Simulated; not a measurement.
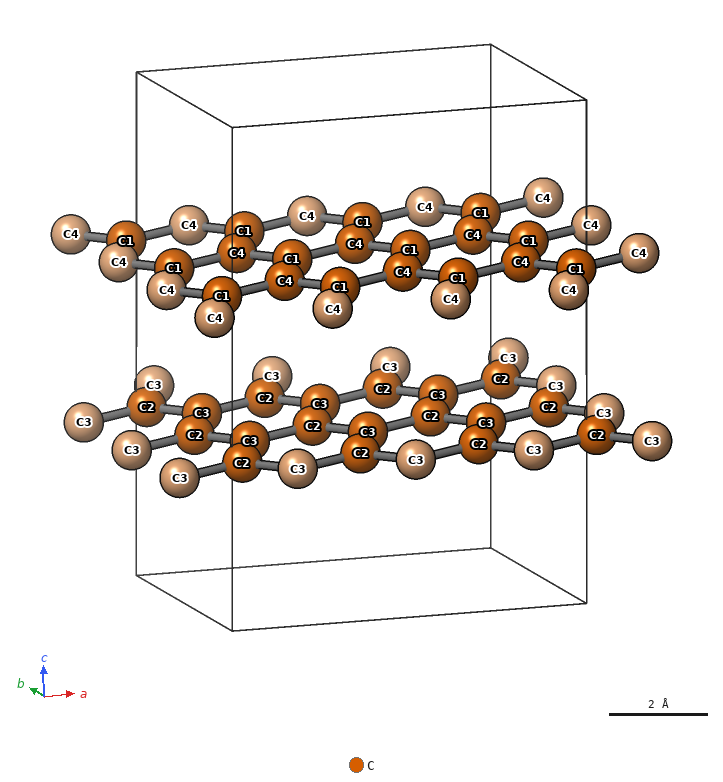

Fig. 1: The input geometry of the first run (ball-and-stick view of the 3 × 2 repeat of the cell, with the vacuum cut short, seen slightly off an axis; neighbours outside the cell are drawn fainter; atoms are numbered from 1 in the order of the input). Near neighbours in the crystal (not all of them lie inside the picture): C has 3 C at 1.42 Å.

**What a change does: single-point calculation on C**

System: C (4 atoms in the cell).
Method of the first run: DFT, PBEsol, dispersion d4, plane waves, PAW, no spin polarisation.

The structure derives from an entry of the Crystallography Open Database. Text and figures count atoms from 1; the logs count them from 0 in places.

Input, the first run:
```yaml
crystal:
  lattice:
    - [2.458917586, 0.0, 0.0]
    - [-1.229458793, 2.1294850953, 0.0]
    - [1.229458793, 0.7098283651, 11.1347250625]
  atoms:
    - { symbol: C, position: [0.8918779623, 0.9459389811, 0.1621830566] }
    - { symbol: C, position: [0.1081220377, 0.0540610189, 0.8378169434] }
    - { symbol: C, position: [0.4414762311, 0.7207381155, 0.8377856534] }
    - { symbol: C, position: [0.5585237689, 0.2792618845, 0.1622143466] }
kpoints:
  mp_grid: { grid: [15, 15, 3] }
hamiltonian:
  xc: pbesol
  dispersion: d4
scf:
  occupations: { method: gaussian, width: 0.1 }
  mixing: { preconditioner: local_kerker }
output:
  forces: true
  eigenvalues: true
  stress: true
```

Command:
```bash
dft run input.yaml --threads 1 --pin off --max-ram 2560MiB --backend cpu --events-out ev --progress --plain --runs-dir out
```

Hardware: 1 thread of Arm Neoverse V2, 24 GiB of memory available, shared host.

Output, shortened to warnings, some set-up lines, iterations and results (the first run):
```
Warning: crystal.symmetry: narrowed to the stabiliser of the k-point mesh — unitary ops 12 → 4; excluded 8 operations that carry a point of the 15×15×3 mesh (shift [0, 0, 0]) off the mesh (the run samples exactly the mesh kpoints.mp_grid names, as under crystal.symmetry.detect: false, and its converged state has the mesh's symmetry, not the crystal's; ε∞, the Born charges and the force constants …
Basis set: ecut = 420 eV, 1117 PW (Γ), exchange–correlation on 36×36×160 points (8 copies of the dense FFT grid, shifted against one another)
Symmetry: 4 space group operations
k-points: 184 of 675
Initial density: superposition of atomic densities (neutral atoms: chi_scale 0, normalization atom), corrected by the library's trained network
[...]
SCF iter   1: F=—  HF=-987.037877 eV  |F-HF|=—  |Δ(HF+E_count)|=         —  Δρ=3.16e-3  dr2=3.75e-3  ethr=1.77e-3  ⟨swp⟩=5.7  Hψ=13874  notcnv=0
SCF iter   2: F=—  HF=-987.039481 eV  |F-HF|=—  |Δ(HF+E_count)|=   1.60e-3  Δρ=1.76e-3  dr2=1.17e-3  ethr=2.34e-5  ⟨swp⟩=2.1  Hψ=5000  notcnv=0
SCF iter   3: F=—  HF=-987.039793 eV  |F-HF|=—  |Δ(HF+E_count)|=   3.12e-4  Δρ=1.91e-4  dr2=2.88e-5  ethr=7.32e-6  ⟨swp⟩=2.9  Hψ=4107  notcnv=0
SCF iter   4: F=—  HF=-987.039794 eV  |F-HF|=—  |Δ(HF+E_count)|=   4.45e-7  Δρ=5.88e-5  dr2=3.10e-6  ethr=1.80e-7  ⟨swp⟩=2.4  Hψ=3688  notcnv=0
SCF iter   5: F=—  HF=-987.039795 eV  |F-HF|=—  |Δ(HF+E_count)|=   1.29e-6  Δρ=3.16e-5  dr2=6.06e-7  ethr=1.94e-8  ⟨swp⟩=2.2  Hψ=3639  notcnv=0
SCF iter   6: F=-987.039795 eV  HF=-987.039795 eV  |F-HF|=2.31e-8  |Δ(HF+E_count)|=   9.10e-8  Δρ=7.50e-6  dr2=4.11e-8  ethr=6.25e-10  ⟨swp⟩=5.2  Hψ=11925  notcnv=0
SCF 1 converged in 6 iterations: F = -987.039795 eV  dr2 = 4.11e-8
SCF converged after 6 iterations
Free energy (F): -987.039795 eV
Harris-Foulkes:  -987.039795 eV  (|F-HF|=2.31e-8)
Internal energy: -987.038783 eV  (E = F + TS)
E sigma→0 (E₀):  -987.039289 eV
Entropy (-TS):   -0.001012 eV (-0.253 meV/atom)
Fermi energy:    2.497968 eV
--- Per-component energies (eV) ---
  E_band       = -106.474535
  E_kinetic    = 363.258335
  E_local      = -2114.402356  (includes V_loc(G=0)·N_el)
  E_nonlocal   = 109.669517
  E_hartree    = 899.656883
  E_xc         = -190.305510
  E_vxc        = -236.495147  (∫ρ·V_xc dr)
  E_paw        = -381.927063  (= ΣΔE_a)
  E_vpaw       = -27.811064  (= ΣTr[D̂ρ^β])
  E_aug_tail   = 0.000034  (compensation charges beyond the density's cutoff)
  E_ewald      = 327.213729
  E_disp       = -0.286754  (pairwise vdW)
  E_core_change = 0.084402  (= ΣΔE_core)
  E_smearing   = -0.001012  (= −TS)
  E_closure    = -0.000000  (closes the sum)
  Σ components = -987.039795   (vs F -987.039795, Δ=0.00e0)
--- Forces (eV/Å), atoms counted from 1 ---
  atom   1  C      0.00000030     0.00000018    -0.02326865
  atom   2  C     -0.00000030    -0.00000018     0.02326865
  atom   3  C     -0.00000015    -0.00000008     0.02371537
  atom   4  C      0.00000015     0.00000008    -0.02371537
  max |Σ_I F_I| component: 0.00e0 eV/Å
--- Stress (GPa, compression-positive) ---
       -0.770298      -0.000066      -0.000119
       -0.000066      -0.770222      -0.000069
       -0.000119      -0.000069      -0.575673
  P = ⅓ Tr σ = -0.7054 GPa (-7.054 kbar)
```

The input of the second run differs as follows (lines with − go, lines with + come):
```diff
+basis:
+  ecutwfc: 420
-  dispersion: d4
-  mixing: { preconditioner: local_kerker }
```

What does this change do to the results?

The total energies belong to different models, so their difference says nothing on which is more stable or more accurate. The pressure goes from −0.71 to −0.01 GPa. The largest force goes from 0.024 to 0.001 eV/Å. The number of SCF iterations is the same.

Output, shortened to warnings, some set-up lines, iterations and results (the second run):
```
Warning: crystal.symmetry: narrowed to the stabiliser of the k-point mesh — unitary ops 12 → 4; excluded 8 operations that carry a point of the 15×15×3 mesh (shift [0, 0, 0]) off the mesh (the run samples exactly the mesh kpoints.mp_grid names, as under crystal.symmetry.detect: false, and its converged state has the mesh's symmetry, not the crystal's; ε∞, the Born charges and the force constants …
Basis set: ecut = 420 eV, 1117 PW (Γ), exchange–correlation on 36×36×160 points (8 copies of the dense FFT grid, shifted against one another)
Symmetry: 4 space group operations
k-points: 184 of 675
Initial density: superposition of atomic densities (neutral atoms: chi_scale 0, normalization atom), corrected by the library's trained network
[...]
SCF iter   1: F=—  HF=-986.751123 eV  |F-HF|=—  |Δ(HF+E_count)|=         —  Δρ=3.16e-3  dr2=3.75e-3  ethr=1.77e-3  ⟨swp⟩=5.7  Hψ=13874  notcnv=0
SCF iter   2: F=—  HF=-986.753664 eV  |F-HF|=—  |Δ(HF+E_count)|=   2.54e-3  Δρ=1.05e-3  dr2=2.25e-3  ethr=2.34e-5  ⟨swp⟩=2.2  Hψ=5650  notcnv=0
SCF iter   3: F=—  HF=-986.753118 eV  |F-HF|=—  |Δ(HF+E_count)|=   5.46e-4  Δρ=5.00e-4  dr2=5.17e-4  ethr=1.41e-5  ⟨swp⟩=2.5  Hψ=3804  notcnv=0
SCF iter   4: F=—  HF=-986.753039 eV  |F-HF|=—  |Δ(HF+E_count)|=   7.90e-5  Δρ=1.34e-4  dr2=3.52e-5  ethr=3.23e-6  ⟨swp⟩=2.3  Hψ=3172  notcnv=0
SCF iter   5: F=—  HF=-986.753041 eV  |F-HF|=—  |Δ(HF+E_count)|=   2.27e-6  Δρ=3.40e-5  dr2=8.50e-7  ethr=2.20e-7  ⟨swp⟩=2.5  Hψ=3294  notcnv=0
SCF iter   6: F=-986.753041 eV  HF=-986.753041 eV  |F-HF|=6.46e-9  |Δ(HF+E_count)|=   1.28e-7  Δρ=3.91e-6  dr2=3.63e-9  ethr=6.25e-10  ⟨swp⟩=5.8  Hψ=12863  notcnv=0
SCF 1 converged in 6 iterations: F = -986.753041 eV  dr2 = 3.63e-9
SCF converged after 6 iterations
Free energy (F): -986.753041 eV
Harris-Foulkes:  -986.753041 eV  (|F-HF|=6.46e-9)
Internal energy: -986.752029 eV  (E = F + TS)
E sigma→0 (E₀):  -986.752535 eV
Entropy (-TS):   -0.001012 eV (-0.253 meV/atom)
Fermi energy:    2.498300 eV
--- Per-component energies (eV) ---
  E_band       = -106.468159
  E_kinetic    = 363.257286
  E_local      = -2114.399697  (includes V_loc(G=0)·N_el)
  E_nonlocal   = 109.669133
  E_hartree    = 899.655339
  E_xc         = -190.305319
  E_vxc        = -236.494908  (∫ρ·V_xc dr)
  E_paw        = -381.926935  (= ΣΔE_a)
  E_vpaw       = -27.810935  (= ΣTr[D̂ρ^β])
  E_aug_tail   = 0.000034  (compensation charges beyond the density's cutoff)
  E_ewald      = 327.213729
  E_core_change = 0.084402  (= ΣΔE_core)
  E_smearing   = -0.001012  (= −TS)
  E_closure    = 0.000000  (closes the sum)
  Σ components = -986.753041   (vs F -986.753041, Δ=0.00e0)
--- Forces (eV/Å), atoms counted from 1 ---
  atom   1  C      0.00000016     0.00000009    -0.00041878
  atom   2  C     -0.00000016    -0.00000009     0.00041878
  atom   3  C     -0.00000088    -0.00000051     0.00092659
  atom   4  C      0.00000088     0.00000051    -0.00092659
  max |Σ_I F_I| component: 2.17e-19 eV/Å
--- Stress (GPa, compression-positive) ---
       -0.002111      -0.000064      -0.000121
       -0.000064      -0.002037      -0.000070
       -0.000121      -0.000070      -0.013815
  P = ⅓ Tr σ = -0.0060 GPa (-0.060 kbar)
```

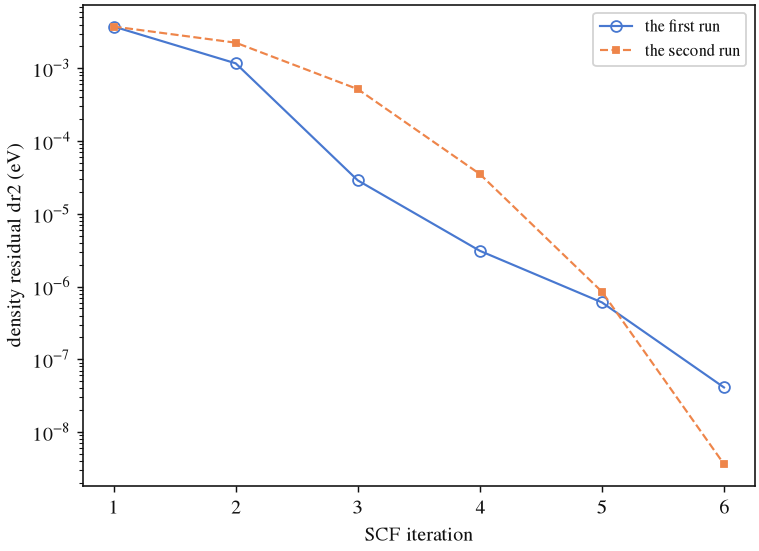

Fig. 2: Convergence of the two runs: density residual dr2 against the SCF iteration. The first run takes 6 iterations in all, and the second run takes 6.

The two runs side by side:

| quantity | the first run | the second run |
| --- | --- | --- |
| outcome | converged | converged |
| free energy per atom (eV) | −246.7599 | −246.6883 |
| gap on the mesh (eV) | 0.00 | 0.00 |
| pressure (GPa) | −0.71 | −0.01 |
| largest force (eV/Å) | 0.024 | 0.001 |
| SCF iterations | 6 | 6 |
| irreducible k-points | 184 | 184 |
| plane waves at Γ | 1117 | 1117 |
| wall time (shared host) | 6.2 s | 7.7 s |

For both runs: Warnings: the k-point mesh lowers the symmetry that the run can use.
